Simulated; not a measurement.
Take the following structure.

```
Y Sn
1.0
     5.40341    0.00000    0.00000
     0.00000    5.40341    0.00000
     0.00000    0.00000    7.64158
Y Sn
2 6
Direct
  0.50000 0.50000 0.02944
  0.00000 0.00000 0.52944
  0.50000 0.50000 0.50000
  0.00000 0.50000 0.25000
  0.00000 0.50000 0.75000
  0.00000 0.00000 0.00000
  0.50000 0.00000 0.75000
  0.50000 0.00000 0.25000
```

### Before looking at a picture, describe the arrangement of atoms.

It has the composition YSn₃. Space group: I4mm (No. 107). Lattice: body-centred tetragonal. With Z = 2, the cell contains 2 Y, 6 Sn. Within bonding distance, the neighbour counts come to Y 8 and Sn 8.

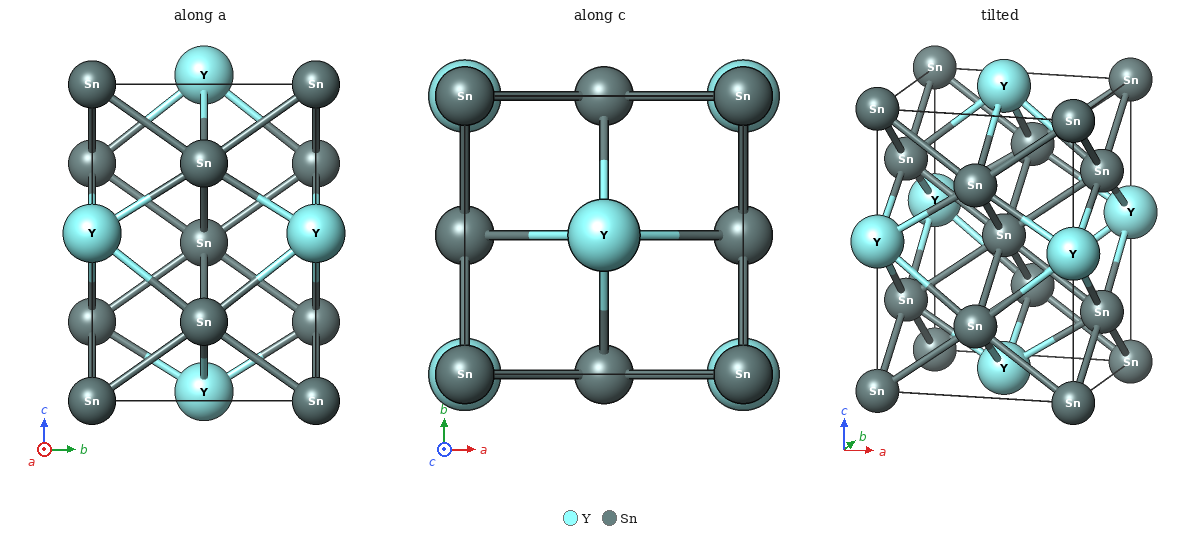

A ball-and-stick rendering, viewed along the a axis, along the c axis and slightly off an axis. One conventional unit cell is framed, with atoms on its boundary repeated.

The structure comes from a structure listed in the Materials Project. The cell was then strained or its atoms displaced on purpose. It was run through an electronic-structure code as a DFT input.

Run time: the PBE single point behind this (4 atoms in its input) took 38 s of wall time on one thread (processor not recorded). Command: `dft run input.yaml --threads 1 --pin off --max-ram 1331MiB --backend cpu --events-out ev --progress --plain --runs-dir out`. The program was a development build.
